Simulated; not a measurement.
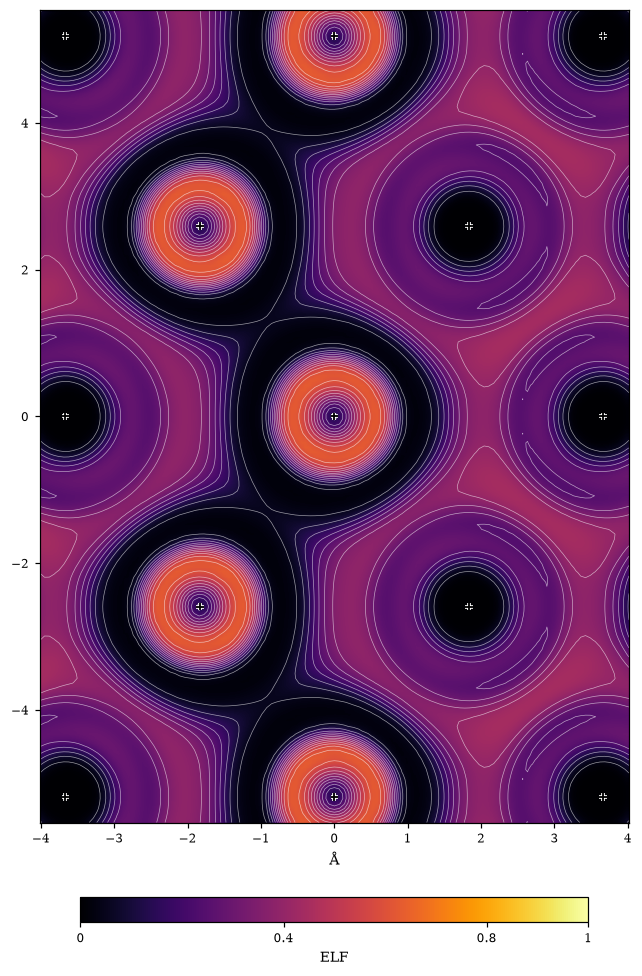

The ELF on a plane through atoms (crosses mark nuclei in the plane).

Computed with an electronic-structure code, DFT, PBEsol, PAW with the program's default frozen-core files, scalar-relativistic.

Candidates:
A. CuPd, a = 3.03 Å, b = 3.03 Å, c = 3.03 Å, α = 90.00°, β = 90.00°, γ = 90.00°. Space group Pm-3m; computed pressure about −10 GPa in this cell; computed without spin polarisation.
B. Hf2Cu, a = 4.46 Å, b = 4.50 Å, c = 5.97 Å, α = 90.00°, β = 111.13°, γ = 90.00°. Space group C2/m; changed on purpose from its base cell (equal xy, yz and zx shear strains of -1 %, PAW files); not relaxed (largest force 0.7 eV/Å); computed pressure about −3 GPa in this cell; computed without spin polarisation.
C. NaIn, a = 7.33 Å, b = 7.33 Å, c = 7.33 Å, α = 90.00°, β = 90.00°, γ = 90.00°. Space group Fd-3m.

Q: Which system is this?

A: Candidate C: NaIn on the (110) plane of the conventional cell, which holds Na and In. Na–Na (3.17 Å): the ELF is about 0.05 at the midpoint: no localised pair shows between them. Na–In (3.17 Å): the ELF is about 0.35 at the midpoint.

Timing: 3 timed runs behind this (inputs of 2 to 4 atoms) took 6.9 s to 3.9 min of wall time each, on one thread of Arm Neoverse V1 or Arm Neoverse V2. The hosts were shared with other jobs. The program was a development build.
